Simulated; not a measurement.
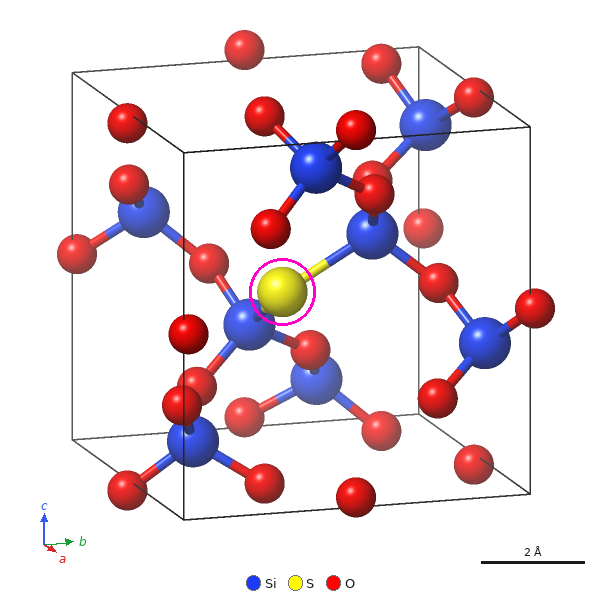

Figure: ball-and-stick view slightly off an axis. The box is the supercell; atoms on or close to its faces, edges and corners are drawn wherever they repeat. The host is SiO2, in a cell of 24 sites, and the cell is neutral. A ring marks the defect's site.

### What imperfection does the supercell contain?

Sulfur on an oxygen site (a substitutional impurity). It is bonded to two Si in a bent arrangement at about 2.1 Å.

The atoms were relaxed in the host's cell with DFT PBE, scalar-relativistic, plane waves, PAW.

The PBE relaxation behind this (24 atoms in its input) took 21 s (wall time) on 8 threads of Arm Neoverse V1, with a peak memory of 0.8 GiB. The machine was shared with other jobs. The program was a development build.
